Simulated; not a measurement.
## Run report: HfO2, band-structure calculation (part 2 of 2)

The same run, continued: HfO2 (Pca2₁, 12 atoms in the cell); DFT, HSE06, plane waves, PAW, no spin polarisation; cutoff 420 eV, 4×4×4 k-mesh, fixed occupations. The structure derives from a Materials Project entry. The geometry comes from this level: r2SCAN.

Geometry of the input (Å; fractional positions):
```
5.2465  0.0000  0.0000
0.0000  5.0304  0.0000
0.0000  0.0000  5.0593
Hf 0.0325  0.2670  0.2411
Hf 0.4675  0.2670  0.7411
Hf 0.5325  0.7330  0.2411
Hf 0.9675  0.7330  0.7411
O  0.3670  0.0700  0.3808
O  0.1330  0.0700  0.8808
O  0.7322  0.4611  0.4911
O  0.7678  0.4611  0.9911
O  0.2678  0.5389  0.9911
O  0.2322  0.5389  0.4911
O  0.8670  0.9300  0.3808
O  0.6330  0.9300  0.8808
```

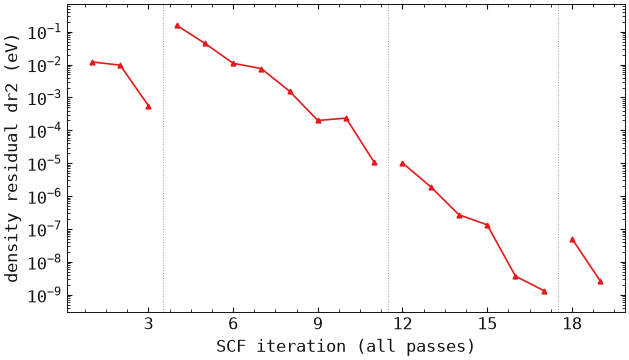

Figure 1. Convergence of the self-consistent field: density residual dr2 against the SCF iteration. The run starts with a semilocal functional; after that each stretch between dotted lines is one SCF of the hybrid functional between two exact rebuilds of the exchange operator by the outer loop. Early passes are stopped at a loose threshold. The passes take 3, 8, 6 and 2 iterations.

```
hybrid outer 3: dexx = +1.339e-8 eV, tail = 7.53e-9 eV, Δε = 1.48e-4 eV (about 2.62e-5 eV left of the loop's levels), ΔF = 1.26e-4 eV/Å (tail 4.48e-4)
NSCF: frozen V_eff on 10 k-points
hybrid SCF converged: 3 outer / 16 inner (+3 warm-up), last move |dexx| = 1.34e-8 eV, tail = 7.53e-9 eV
Stability not checked: this state was not tested for a lower state beside it, because the functional holds exact exchange (a hybrid, or Hartree-Fock), whose exchange loop this test does not read (fock_operator; see scf.lower_state_search)
Free energy (F): -67447.139153 eV
Frozen-core exchange: fock
Harris-Foulkes:  -67447.139153 eV  (|F-HF|=5.82e-10)
Internal energy: -67447.139153 eV  (E = F + TS)
E sigma→0 (E₀):  -67447.139153 eV
Fermi energy:    13.840680 eV
--- Per-component energies (eV) ---
  E_band       = -269.889389
  E_kinetic    = 3082.947492
  E_local      = -23489.863863  (includes V_loc(G=0)·N_el)
  E_nonlocal   = -4657.147330
  E_hartree    = 10755.351660
  E_xc         = -1419.149990
  E_vxc        = -1437.916921  (∫ρ·V_xc dr)
  E_exx        = -618.453232  (= α·E_x^exact, valence–valence)
  E_paw        = -28672.725628  (= ΣΔE_a)
  E_vpaw       = 5958.275800  (= ΣTr[D̂ρ^β])
  E_aug_tail   = 0.019654  (compensation charges beyond the density's cutoff)
  E_ewald      = -22432.512728
  E_core_change = 4.394808  (= ΣΔE_core)
  E_smearing   = -0.000000  (= −TS)
  E_closure    = 0.000003  (closes the sum)
  Σ components = -67447.139153   (vs F -67447.139153, Δ=0.00e0)
--- Forces (eV/Å), atoms counted from 1 ---
  atom   1  Hf     0.02815854    -0.01925461    -0.04535122
  atom   2  Hf    -0.02815854    -0.01925461    -0.04535122
  atom   3  Hf     0.02815854     0.01925461    -0.04535122
  atom   4  Hf    -0.02815854     0.01925461    -0.04535122
  atom   5  O     -0.02855209     0.03186673     0.02757976
  atom   6  O      0.02855209     0.03186673     0.02757976
  atom   7  O      0.01682347     0.04826109     0.01777404
  atom   8  O     -0.01682347     0.04826109     0.01777404
  atom   9  O     -0.01682347    -0.04826109     0.01777404
  atom  10  O      0.01682347    -0.04826109     0.01777404
  atom  11  O     -0.02855209    -0.03186673     0.02757976
  atom  12  O      0.02855209    -0.03186673     0.02757976
  max |Σ_I F_I| component: 1.03e-5 eV/Å
--- Stress (GPa, compression-positive) ---
       -0.161235       0.000000       0.000000
        0.000000       0.030045       0.000000
        0.000000       0.000000      -0.040062
  P = ⅓ Tr σ = -0.0571 GPa (-0.571 kbar)
--- Band table (eV; the first three rows and the last of 27) ---
  k-point 0: bands = ["-49.1808", "-49.1578", "-49.1577", "-49.1556", "-16.9550", "-16.9382", "-16.9257", "-16.6152", "-16.5576", "-16.5388", "-16.5261", "-16.5070", "-16.4932", "-16.3782", "-16.3586", "-16.3575", "-5.9911", "-4.5131", "-4.3141", "-4.3092", "-3.7273", "-3.6404", "-3.6305", "-3.4803", "0.9426", "0.9501", "0.9535", "0.9555", "0.9607", "0.9626", "0.9641", "0.9643", "0.9643", "0.9681", "0.9686", "0.9727", "0.9731", "0.9760", "0.9797", "0.9805", "0.9812", "0.9841", "0.9890", "0.9917", "0.9986", "0.9991", "1.0005", "1.0012", "1.0314", "1.0436", "1.0444", "1.1334", "7.9303", "8.0262", "8.1713", "8.8723", "9.0162", "9.1095", "10.4719", "10.5433", "10.5780", "10.5798", "11.1053", "11.4474", "11.5898", "11.8274", "11.9311", "12.1570", "12.3511", "12.5456", "12.6534", "12.8414", "13.1347", "13.6623", "13.7903", "13.8407", "20.4746", "20.7940", "20.9009", "21.3336", "21.4770", "21.4979", "21.5655"]
  k-point 1: bands = ["-49.1771", "-49.1593", "-49.1578", "-49.1577", "-16.8908", "-16.8862", "-16.8843", "-16.6770", "-16.5808", "-16.5439", "-16.5422", "-16.5144", "-16.4624", "-16.4218", "-16.3984", "-16.3786", "-5.7057", "-4.4788", "-4.4002", "-4.3405", "-3.8637", "-3.6331", "-3.6222", "-3.5665", "0.9414", "0.9484", "0.9539", "0.9546", "0.9594", "0.9622", "0.9636", "0.9654", "0.9685", "0.9689", "0.9710", "0.9729", "0.9732", "0.9733", "0.9796", "0.9799", "0.9840", "0.9852", "0.9919", "0.9920", "0.9963", "0.9987", "1.0005", "1.0055", "1.0280", "1.0408", "1.0470", "1.1123", "8.0703", "8.2420", "8.5911", "8.9575", "9.2300", "9.6086", "9.9787", "10.1047", "10.3524", "10.7602", "10.7640", "11.4912", "11.5264", "11.6332", "11.8786", "12.1874", "12.3132", "12.4293", "12.7247", "12.7645", "13.0330", "13.5798", "13.6845", "13.6930", "20.2795", "20.6886", "20.7909", "21.2235", "21.4714", "21.6123", "21.7000"]
  k-point 2: bands = ["-49.1682", "-49.1682", "-49.1577", "-49.1577", "-16.7966", "-16.7966", "-16.7781", "-16.7781", "-16.6462", "-16.6462", "-16.5256", "-16.5256", "-16.4383", "-16.4383", "-16.4205", "-16.4205", "-5.0142", "-5.0142", "-4.4053", "-4.4053", "-3.7674", "-3.7674", "-3.6203", "-3.6203", "0.9425", "0.9425", "0.9568", "0.9568", "0.9569", "0.9569", "0.9628", "0.9628", "0.9722", "0.9722", "0.9724", "0.9724", "0.9782", "0.9782", "0.9803", "0.9803", "0.9867", "0.9867", "0.9871", "0.9871", "0.9939", "0.9939", "1.0103", "1.0103", "1.0326", "1.0326", "1.0687", "1.0687", "8.3829", "8.3829", "9.2894", "9.2894", "9.5310", "9.5310", "9.9259", "9.9259", "10.1217", "10.1217", "11.1424", "11.1424", "11.2511", "11.2511", "11.9031", "11.9031", "12.0973", "12.0973", "12.8493", "12.8493", "13.4917", "13.4917", "13.5730", "13.5730", "20.1752", "20.1752", "20.9062", "20.9062", "21.7229", "21.7229", "21.8126"]
  k-point 26: bands = ["-49.1629", "-49.1629", "-49.1629", "-49.1629", "-16.9310", "-16.9310", "-16.9310", "-16.9310", "-16.4527", "-16.4527", "-16.4527", "-16.4527", "-16.4125", "-16.4125", "-16.4125", "-16.4125", "-4.8208", "-4.8208", "-4.8208", "-4.8208", "-3.5942", "-3.5942", "-3.5942", "-3.5942", "0.9517", "0.9517", "0.9517", "0.9517", "0.9616", "0.9616", "0.9616", "0.9616", "0.9740", "0.9740", "0.9740", "0.9740", "0.9763", "0.9763", "0.9763", "0.9763", "0.9877", "0.9877", "0.9877", "0.9877", "0.9998", "0.9998", "0.9998", "0.9998", "1.0425", "1.0425", "1.0425", "1.0425", "9.2587", "9.2587", "9.2587", "9.2587", "9.7247", "9.7247", "9.7247", "9.7247", "10.7603", "10.7603", "10.7603", "10.7603", "11.5660", "11.5660", "11.5660", "11.5660", "12.2866", "12.2866", "12.2866", "12.2866", "12.9678", "12.9678", "12.9678", "12.9678", "20.2064", "20.2064", "20.2064", "20.2064", "21.5547", "21.5547", "21.5547"]
```

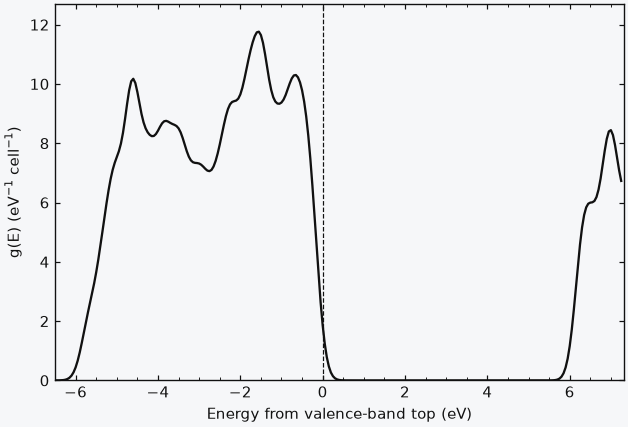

Figure 2. Density of states (the curve is built from the levels of the k mesh with Gaussians 0.4 eV wide, which also blur the band edges), with energies from the valence-band top. There is a gap of 6.13 eV on the k-point mesh. Small ripples come from the finite k-point mesh.

Key numbers:

```json
{"quantity": "outcome", "value": "converged"}
{"quantity": "space group (tolerance 0.01 Å)", "value": "Pca2₁ (29)"}
{"quantity": "electrons treated", "value": "152"}
{"quantity": "free energy", "value": "−67447.1392 eV"}
{"quantity": "Fermi energy", "value": "13.841 eV"}
{"quantity": "gap on the k-point mesh", "value": "6.13 eV"}
{"quantity": "pressure", "value": "−0.06 GPa"}
{"quantity": "largest force (length of the vector)", "value": "0.057 eV/Å"}
{"quantity": "wall time", "value": "2.3 min (CPU time 3.5 min)"}
{"quantity": "peak memory", "value": "3.6 GiB"}
```

Notes:

The program warns: the exchange loop's threshold is looser than advised for the stress; the SCF threshold is looser than advised for the printed stress. Spin–orbit coupling is left out, which matters for Hf.

Hardware used: one NVIDIA H100 GPU, with 2 threads of AMD EPYC 7R13 (Zen 3). The host was shared with other jobs. The program was a development build.
